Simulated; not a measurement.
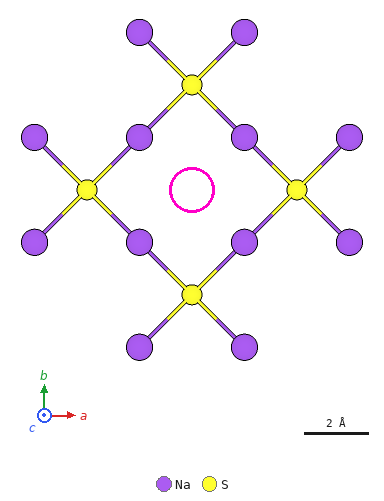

Perfect Na2S. A ball-and-stick model of the atoms within 6.0 Å of one point, in a slice 4.2 Å thick across the line of sight, seen along the c axis.

Method: DFT PBE, scalar-relativistic, plane waves, PAW. (plane-wave cutoff 420 eV; k-point mesh 2 × 2 × 2; occupations gaussian; smearing width 0.01 eV; mesh shifted by (0.5, 0.5, 0.5); collinear spin) The cell is small and the k-mesh coarse, so the numbers are rough. The axes drawn are those of the host's conventional cell.

An extra fluorine atom is put between the host's atoms (an interstitial) at the ringed place, in charge state 0. The supercell has 48 sites, and the atoms are relaxed at the host's cell.

Q: Predict the relaxed surroundings of the defect.

A: The F atom starts with 8 Na at 2.84 Å, 6 S at 3.28 Å around its place and ends with 8 Na at 2.64 Å. Of the host's atoms, a sodium atom moves furthest from its site, by 0.21 Å. Relaxing the atoms from the host's sites lowers the energy by 0.59 eV. At a tolerance of 0.02 Å the relaxed supercell has space group Im-3m.

The relaxed defect, seen from the same direction:

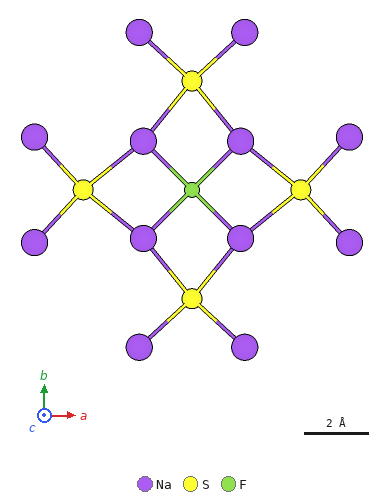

Wall times, where recorded: PBE single point (48 atoms), 11 s on 4 threads of Arm Neoverse V2; PBE relaxation (49 atoms), 10 min on 4 threads of Arm Neoverse V1. The times give a sense of scale, and aren't a controlled comparison. The machines were shared, so the times are rough. The program was a development build.
